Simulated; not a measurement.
**What a change does: single-point calculation on TiAl**

System: TiAl (P-6m2, 2 atoms in the cell).
Method of the first run: DFT PBEsol, scalar-relativistic, plane waves, PAW, PAW set soft_1, no spin polarisation.

The structure derives from a Materials Project entry. Text and figures count atoms from 1; the logs count them from 0 in places.

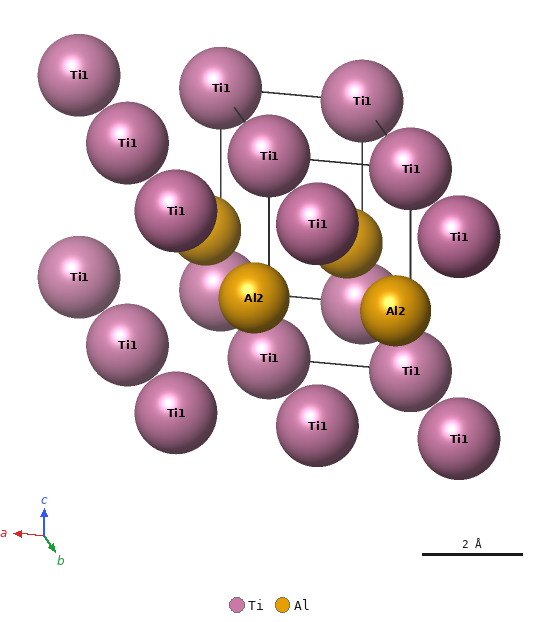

The structure (spheres-only view of the cell of the calculation, repeated 2 × 2 × 1, seen at an oblique angle; atoms are numbered from 1 in the order of the input). An atom can appear more than once, as a periodic image.

The input, the first run:
```yaml
crystal:
  lattice:
    - [2.8850104496, 0.0, 0.0]
    - [-1.4425052248, 2.4984923395, 0.0]
    - [0.0, 0.0, 4.6799630897]
  atoms:
    - { symbol: Ti, position: [0.0, 0.0, 0.0] }
    - { symbol: Al, position: [0.3333333333, 0.6666666667, 0.5] }
basis:
  ecutwfc: 520.0
kpoints:
  mp_grid: { grid: [21, 21, 12] }
hamiltonian:
  xc: pbesol
  pseudopotentials: { kind: paw, paw: { folder: soft_1 } }
scf:
  occupations: { method: gaussian, width: 0.15 }
  lower_state_search: "off"
output:
  forces: true
  stress: true
  eigenvalues: true
```

Launched with:
```bash
dft run input.yaml --threads 2 --pin off --max-ram 4096MiB --backend cpu --events-out ev --progress --plain --runs-dir out
```

Hardware: 2 threads of Arm Neoverse V1, 24 GiB of memory available, shared host.

Output, shortened to warnings, some set-up lines, iterations and results (the first run):
```
Warning: [file] the record states the generating functional pbe (its physics header spells it `PBE`), which answers neither for hamiltonian.xc's functional nor for the pbesol family's — results may be inconsistent (PPs are generated against a specific XC)
Warning: [file] the record states the generating functional pbe (its physics header spells it `PBE`), which answers neither for hamiltonian.xc's functional nor for the pbesol family's — results may be inconsistent (PPs are generated against a specific XC)
Basis set: ecut = 520 eV, 941 PW (Γ), exchange–correlation on 48×48×72 points (8 copies of the dense FFT grid, shifted against one another)
Symmetry: 12 space group operations
k-points: 336 of 5292 (time reversal used)
Initial density: superposition of atomic densities (chi_scale 0.1, normalization cell, long waves kept (reshape's long-wave potential 0.00 eV rms))
[...]
SCF iter   1: F=—  HF=-2999.296474 eV  |F-HF|=—  |Δ(HF+E_count)|=         —  Δρ=4.40e-2  dr2=9.10e-1  ethr=3.10e-3  ⟨swp⟩=4.8  Hψ=20319  notcnv=0
SCF iter   2: F=—  HF=-2999.081998 eV  |F-HF|=—  |Δ(HF+E_count)|=   2.14e-1  Δρ=2.22e-2  dr2=3.88e-1  ethr=3.10e-3  ⟨swp⟩=2.2  Hψ=8290  notcnv=0  defer=47
SCF iter   3: F=—  HF=-2998.960818 eV  |F-HF|=—  |Δ(HF+E_count)|=   1.21e-1  Δρ=7.03e-3  dr2=3.16e-2  ethr=2.59e-3  ⟨swp⟩=2.0  Hψ=6593  notcnv=0  defer=47
SCF iter   4: F=—  HF=-2998.951585 eV  |F-HF|=—  |Δ(HF+E_count)|=   9.23e-3  Δρ=1.36e-3  dr2=6.55e-4  ethr=2.10e-4  ⟨swp⟩=2.4  Hψ=8830  notcnv=0  defer=42
SCF iter   5: F=—  HF=-2998.951380 eV  |F-HF|=—  |Δ(HF+E_count)|=   2.05e-4  Δρ=3.04e-4  dr2=2.09e-5  ethr=4.36e-6  ⟨swp⟩=2.1  Hψ=5233  notcnv=0  defer=42
SCF iter   6: F=—  HF=-2998.951367 eV  |F-HF|=—  |Δ(HF+E_count)|=   1.39e-5  Δρ=4.27e-5  dr2=3.76e-7  ethr=1.39e-7  ⟨swp⟩=2.3  Hψ=5210  notcnv=0  defer=42
SCF iter   7: F=-2998.951367 eV  HF=-2998.951367 eV  |F-HF|=3.44e-10  |Δ(HF+E_count)|=   2.63e-7  Δρ=3.07e-6  dr2=1.62e-9  ethr=6.67e-10  ⟨swp⟩=5.5  Hψ=17595  notcnv=0
SCF 1 converged in 7 iterations: F = -2998.951367 eV  dr2 = 1.62e-9
SCF converged after 7 iterations
Free energy (F): -2998.951367 eV
Harris-Foulkes:  -2998.951367 eV  (|F-HF|=3.44e-10)
Internal energy: -2998.921561 eV  (E = F + TS)
E sigma→0 (E₀):  -2998.936464 eV
Entropy (-TS):   -0.029806 eV (-14.903 meV/atom)
Fermi energy:    10.145183 eV
--- Per-component energies (eV) ---
  E_band       = -173.251464
  E_kinetic    = 302.566114
  E_local      = -1219.767613  (includes V_loc(G=0)·N_el)
  E_nonlocal   = 72.176027
  E_hartree    = 511.200915
  E_xc         = -152.394929
  E_vxc        = -173.975832  (∫ρ·V_xc dr)
  E_paw        = -1473.877857  (= ΣΔE_a)
  E_vpaw       = -176.651901  (= ΣTr[D̂ρ^β])
  E_aug_tail   = -0.000028  (compensation charges beyond the density's cutoff)
  E_ewald      = -1038.982714
  E_core_change = 0.158524  (= ΣΔE_core)
  E_smearing   = -0.029806  (= −TS)
  E_closure    = -0.000000  (closes the sum)
  Σ components = -2998.951367   (vs F -2998.951367, Δ=0.00e0)
--- Forces (eV/Å), atoms counted from 1 ---
  atom   1  Ti    -0.00000000     0.00000000     0.00000000
  atom   2  Al     0.00000000    -0.00000000     0.00000000
  max |Σ_I F_I| component: 6.94e-17 eV/Å
--- Stress (GPa, compression-positive) ---
       -3.768123       0.000000       0.000000
        0.000000      -3.768123       0.000000
        0.000000       0.000000      -4.634513
  P = ⅓ Tr σ = -4.0569 GPa (-40.569 kbar)
```

The input of the second run differs as follows (lines with − go, lines with + come):
```diff
-    - [2.8850104496, 0.0, 0.0]
-    - [-1.4425052248, 2.4984923395, 0.0]
-    - [0.0, 0.0, 4.6799630897]
+    - [2.9571946349, 0.0, 0.0]
+    - [-1.4785973175, 2.5610056778, 0.0]
+    - [0.0, 0.0, 4.7970577516]
```

What does this change do to the results?

With the same functional and potentials, the second run lies 59.4 meV per atom higher. The pressure goes from −4.06 to −10.21 GPa. The volume per atom goes from 16.87 to 18.17 Å³. The cell is scaled evenly with the atoms at fixed fractional positions, so −ΔP/Δ ln V estimates the bulk modulus midway between the two volumes: about 83 GPa. The number of SCF iterations is the same. The plane waves at Γ go from 941 to 989.

Output, shortened to warnings, some set-up lines, iterations and results (the second run):
```
Warning: [file] the record states the generating functional pbe (its physics header spells it `PBE`), which answers neither for hamiltonian.xc's functional nor for the pbesol family's — results may be inconsistent (PPs are generated against a specific XC)
Warning: [file] the record states the generating functional pbe (its physics header spells it `PBE`), which answers neither for hamiltonian.xc's functional nor for the pbesol family's — results may be inconsistent (PPs are generated against a specific XC)
Basis set: ecut = 520 eV, 989 PW (Γ), exchange–correlation on 48×48×72 points (8 copies of the dense FFT grid, shifted against one another)
Symmetry: 12 space group operations
k-points: 336 of 5292 (time reversal used)
Initial density: superposition of atomic densities (chi_scale 0.1, normalization cell, long waves kept (reshape's long-wave potential 0.00 eV rms))
[...]
SCF iter   1: F=—  HF=-2999.172819 eV  |F-HF|=—  |Δ(HF+E_count)|=         —  Δρ=4.33e-2  dr2=9.39e-1  ethr=3.10e-3  ⟨swp⟩=4.6  Hψ=20244  notcnv=0
SCF iter   2: F=—  HF=-2998.956599 eV  |F-HF|=—  |Δ(HF+E_count)|=   2.16e-1  Δρ=2.12e-2  dr2=3.76e-1  ethr=3.10e-3  ⟨swp⟩=2.3  Hψ=8367  notcnv=0  defer=46
SCF iter   3: F=—  HF=-2998.843309 eV  |F-HF|=—  |Δ(HF+E_count)|=   1.13e-1  Δρ=7.05e-3  dr2=3.76e-2  ethr=2.50e-3  ⟨swp⟩=2.1  Hψ=6607  notcnv=0  defer=46
SCF iter   4: F=—  HF=-2998.832738 eV  |F-HF|=—  |Δ(HF+E_count)|=   1.06e-2  Δρ=1.41e-3  dr2=7.41e-4  ethr=2.51e-4  ⟨swp⟩=2.2  Hψ=8360  notcnv=0  defer=42
SCF iter   5: F=—  HF=-2998.832528 eV  |F-HF|=—  |Δ(HF+E_count)|=   2.10e-4  Δρ=3.25e-4  dr2=2.49e-5  ethr=4.94e-6  ⟨swp⟩=2.0  Hψ=5163  notcnv=0  defer=42
SCF iter   6: F=—  HF=-2998.832505 eV  |F-HF|=—  |Δ(HF+E_count)|=   2.37e-5  Δρ=4.50e-5  dr2=4.00e-7  ethr=1.66e-7  ⟨swp⟩=2.2  Hψ=5159  notcnv=0  defer=42
SCF iter   7: F=-2998.832505 eV  HF=-2998.832505 eV  |F-HF|=4.09e-10  |Δ(HF+E_count)|=   3.87e-7  Δρ=4.80e-6  dr2=5.01e-9  ethr=6.67e-10  ⟨swp⟩=5.4  Hψ=17675  notcnv=0
SCF 1 converged in 7 iterations: F = -2998.832505 eV  dr2 = 5.01e-9
SCF converged after 7 iterations
Free energy (F): -2998.832505 eV
Harris-Foulkes:  -2998.832505 eV  (|F-HF|=4.09e-10)
Internal energy: -2998.801325 eV  (E = F + TS)
E sigma→0 (E₀):  -2998.816915 eV
Entropy (-TS):   -0.031180 eV (-15.590 meV/atom)
Fermi energy:    9.241719 eV
--- Per-component energies (eV) ---
  E_band       = -187.509920
  E_kinetic    = 299.701758
  E_local      = -1253.689656  (includes V_loc(G=0)·N_el)
  E_nonlocal   = 71.696412
  E_hartree    = 521.591792
  E_xc         = -151.207426
  E_vxc        = -172.420482  (∫ρ·V_xc dr)
  E_paw        = -1473.431231  (= ΣΔE_a)
  E_vpaw       = -175.979732  (= ΣTr[D̂ρ^β])
  E_aug_tail   = -0.000024  (compensation charges beyond the density's cutoff)
  E_ewald      = -1013.621474
  E_core_change = 0.158524  (= ΣΔE_core)
  E_smearing   = -0.031180  (= −TS)
  E_closure    = 0.000000  (closes the sum)
  Σ components = -2998.832505   (vs F -2998.832505, Δ=0.00e0)
--- Forces (eV/Å), atoms counted from 1 ---
  atom   1  Ti     0.00000000     0.00000000    -0.00000000
  atom   2  Al     0.00000000    -0.00000000    -0.00000000
  max |Σ_I F_I| component: 5.78e-18 eV/Å
--- Stress (GPa, compression-positive) ---
       -9.630757      -0.000000      -0.000000
       -0.000000      -9.630757       0.000000
       -0.000000       0.000000     -11.378703
  P = ⅓ Tr σ = -10.2134 GPa (-102.134 kbar)
```

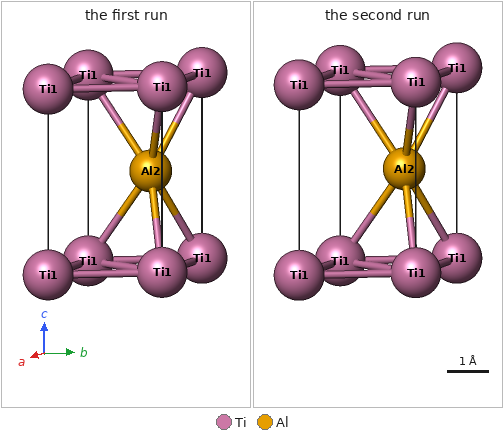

The two input geometries at one scale (ball-and-stick view of the cell of the calculation, seen slightly off an axis). The atoms keep their places relative to the cell (all moves are under 0.005 Å). The drawn cell changes as follows: a = b 2.885 → 2.957 Å (+2.5 %), c 4.680 → 4.797 Å (+2.5 %); the volume changes by +7.7 %. Among the contacts that change: Ti1–Ti1 2.885 → 2.957 Å, Al2–Al2 2.885 → 2.957 Å, Ti1–Al2 2.872 → 2.944 Å.

The two runs side by side:

| quantity | the first run | the second run |
| --- | --- | --- |
| outcome | converged | converged |
| free energy per atom (eV) | −1499.4757 | −1499.4163 |
| energy per atom, smearing taken to zero (eV) | −1499.4682 | −1499.4085 |
| gap on the mesh (eV) | 0.00 | 0.00 |
| pressure (GPa) | −4.06 | −10.21 |
| volume per atom (Å³) | 16.87 | 18.17 |
| largest force (eV/Å) | 0.000 | 0.000 |
| SCF iterations | 7 | 7 |
| irreducible k-points | 336 | 336 |
| plane waves at Γ | 941 | 989 |
| wall time (shared host) | 8.8 s | 9.1 s |

For both runs: Warnings: the PAW datasets were made with another functional. For the second run: The cell is under a tension of 10.2 GPa at this level, so it is not at its volume of zero pressure.
